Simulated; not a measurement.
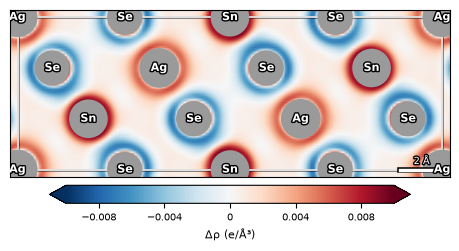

AgSnSe2: difference of two self-consistent densities at the same geometry, ρ(LDA) − ρ(PBE), on the (110) plane of the conventional cell. Grey discs cover the cores, where the PAW densities can't be compared. Cores are masked to 0.9 Å (Ag), 0.9 Å (Sn) and 0.8 Å (Se).

Space group R-3m. The cell comes from a database of computed structures, not from a measurement.

Both runs: unnamed code, scalar-relativistic, plane waves and PAW, same cutoff, k-points and PAW files (made with PBE).

How does the change of level move the electrons?

Answer. Against PBE, and outside the masked cores, the largest gain lies at the edge of the masked core of Sn, and the largest loss, 0.007 e/Å³, lies 1.1 Å from a selenium nucleus. Bader charges are Ag +0.32, Sn +0.99 and Se −0.65 e with PBE and Ag +0.26, Sn +0.92 and Se −0.59 e with LDA. At this volume the pressure is 1 GPa with PBE and −4 GPa with LDA.

Run times: 34 s (LDA) and 35 s (base cell), on 1 thread of Arm Neoverse V2, with other jobs on the host.
